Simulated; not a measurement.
Take the following structure.

```cif
data_structure
_symmetry_space_group_name_H-M 'P 1'
_symmetry_Int_Tables_number 1
_cell_length_a 4.9546
_cell_length_b 4.9546
_cell_length_c 7.3113
_cell_angle_alpha 90.000
_cell_angle_beta 90.000
_cell_angle_gamma 90.000
_cell_volume 179.48
loop_
_atom_site_label
_atom_site_type_symbol
_atom_site_fract_x
_atom_site_fract_y
_atom_site_fract_z
_atom_site_occupancy
Si1 Si 0.00000 0.00000 0.00000 1
Si2 Si 0.00000 0.50000 0.25000 1
O1 O 0.09679 0.25000 0.12500 1
O2 O 0.25000 0.59679 0.37500 1
O3 O 0.75000 0.40321 0.37500 1
O4 O 0.90321 0.75000 0.12500 1
Si3 Si 0.50000 0.50000 0.50000 1
Si4 Si 0.50000 0.00000 0.75000 1
O5 O 0.59679 0.75000 0.62500 1
O6 O 0.75000 0.09679 0.87500 1
O7 O 0.25000 0.90321 0.87500 1
O8 O 0.40321 0.25000 0.62500 1
```

Q: Work out the structure from the coordinates.

A: Formula: SiO2. Space group I-42d (No. 122), lattice body-centred tetragonal. With Z = 4, the cell contains 4 Si, 8 O. The coordination shell of Si holds four O in a tetrahedral arrangement at 1.61 Å. Each O has two Si in a bent arrangement at 1.61 Å. The bonds build a three-dimensional framework.

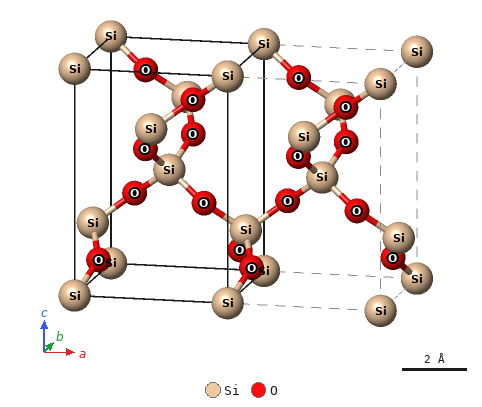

Shown here is a ball-and-stick view of the crystal, taken slightly off an axis. Solid lines give the conventional unit cell, repeated here 2×1×1 times.

The model was built from a structure listed in the Materials Project. Earlier steps of the study, as a rule a relaxation of our own, may have changed the cell and positions, so they can lie some per cent off the listed ones. It went into a calculation with the program.

Run time: a run of the LDA single point behind this (6 atoms in its input) took 5.5 s of wall time on one thread of Arm Neoverse V1, with a peak memory of 0.3 GiB. The command was `dft run input.yaml --threads 1 --pin off --max-ram 2560MiB --backend cpu --events-out ev --progress --plain --runs-dir out`. The host was shared with other jobs. The program was a development build.
